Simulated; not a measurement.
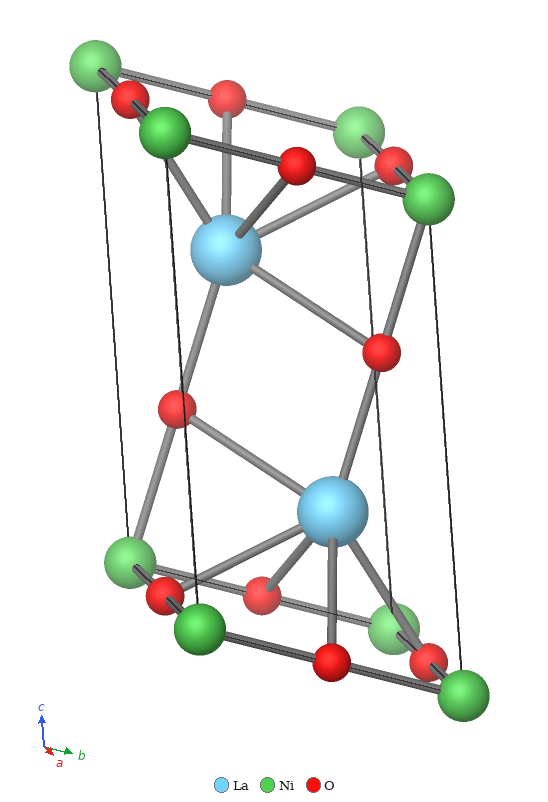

The figure gives a ball-and-stick picture of the atoms, viewed slightly off an axis. Atoms at the boundary of the cell (the run's own, in a reduced setting) (the box) are drawn once for each face, edge or corner they touch.

Level of theory and settings: unnamed code, DFT, PAW plane waves, r2SCAN+U, a cutoff energy of 500 eV, k-points about 0.33 Å⁻¹ apart, Fermi-Dirac smearing of 0.1 eV, U_eff = 5.17 eV on Ni d, collinear spins. The state is ferromagnetic.

What charge does Bader's analysis assign to each element?

La +2.10 e; Ni +1.32 e; O -1.38 e.

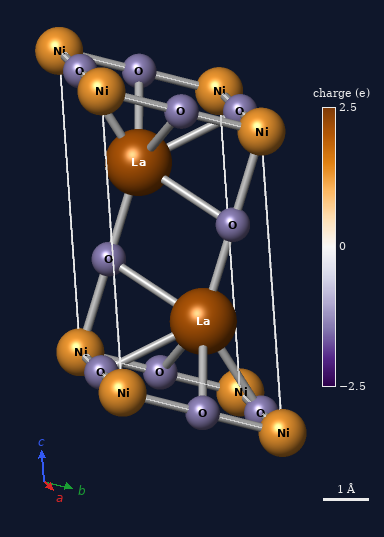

The atoms coloured by those charges.

The starting point was a structure as deposited in the Crystallography Open Database, scaled to 98.1 % of the listed volume. Atoms and cell were optimised with the program, DFT, PAW plane waves, r2SCAN+U.

The run behind this (7 atoms in its input) needed 43 min (wall time) on 2 threads of Arm Neoverse V1, with a peak memory of 2.4 GiB. The host was shared with other jobs. The program was a development build.
